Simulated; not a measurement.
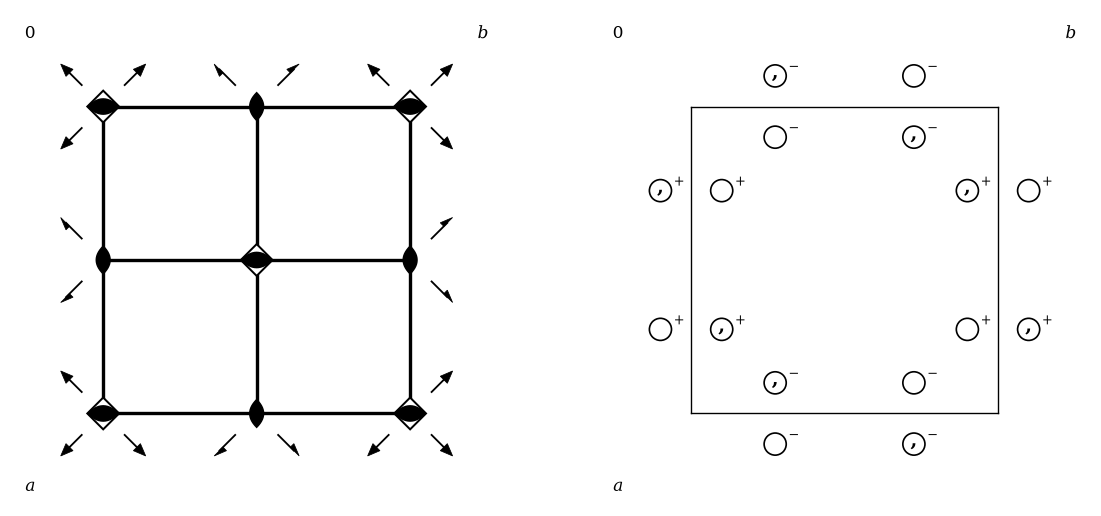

Symmetry elements (left) and general positions (right) of a space group, projected down c, computed from the operations of a computed or model structure of composition InGaAs2.

Graphical symbols as in the International Tables (origin upper left, heights as fractions; handed screw axes are marked by their printed symbols).

A circle is a general position, a comma marks the mirror image, + and − with a fraction give the height (along the projection axis: ½+ is ½ plus the coordinate, − is its negative), and a split circle stands for two positions above each other.

Question: Give the Hermann–Mauguin symbol and number.

Answer: No. 115, P-4m2; primitive tetragonal, point group -42m, 8 general positions a cell.

Question: List the elements shown.

Answer: −4 axes along c at (0, 0; inversion point at height 0), (1/2, 1/2; inversion point at height 0); 2 axes along c at (0, 1/2), (1/2, 0); mirror planes normal to a, at x = 0, 1/2; mirror planes normal to b, at y = 0, 1/2; 2 axes along [1 1 0] at height 0; 2 axes along [−1 1 0] at height 0; 2₁ axes along [1 1 0] at height 0; 2₁ axes along [−1 1 0] at height 0. Heights repeat every half period; positions are (a, b) fractions, modulo 1.

Question: Write the general positions (in any order).

Answer: x, y, z
y, −x, −z
−x, −y, z
−y, x, −z
−x, y, z
−y, −x, −z
x, −y, z
y, x, −z

The PBE single point behind this (4 atoms in its input) needed 20 s of wall time on one thread (processor not recorded). The command was `dft run input.yaml --threads 1 --pin off --max-ram 1228MiB --backend cpu --events-out ev --progress --plain --runs-dir out`. The program was a development build.
